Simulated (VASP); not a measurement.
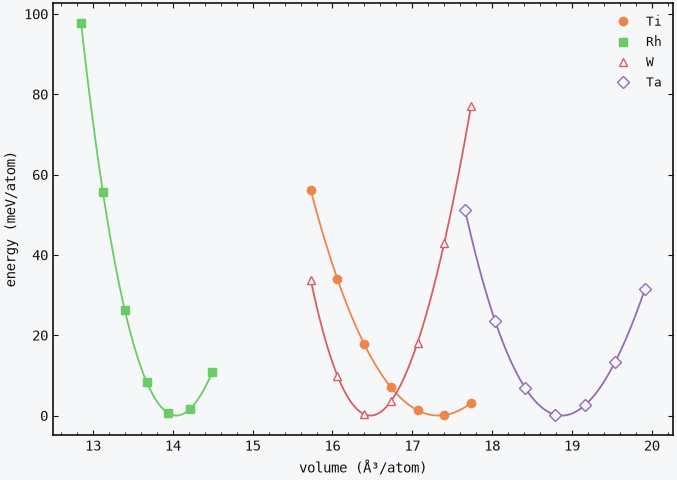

Figure. Energy against volume, with one curve for each element, for Rh, Ta, Ti and W (all in space group Fm-3m (No. 225)).

Settings that differ: Ti: k mesh 11×11×11; Rh: k mesh 12×12×12; W: k mesh 11×11×11; Ta: k mesh 11×11×11.

The fitted equilibrium volumes, smallest first, are Rh 14.044, W 16.475, Ti 17.325, Ta 18.873 Å³/atom. The fitted bulk moduli, smallest first, are Ti 105.6, Ta 190.6, Rh 257.4, W 293.2 GPa.

Method: plane-wave DFT, no spin polarisation; energies at scaled volumes of the given cell, shape and fractions fixed, counted from the fit's minimum, third-order Birch-Murnaghan fit (VASP 6.6.1). Level: PBE.

- occupations: Fermi–Dirac
- smearing width: 0.05 eV
- potentials: VASP PAW PBE potentials, recommended
- wave cutoff: 520 eV

Run times: 32 timed runs behind this took 6.9 s to 2.6 min of wall time each (median 12 s), on one MPI rank of various AMD EPYC and Intel Xeon processors. The hosts were shared with other jobs.
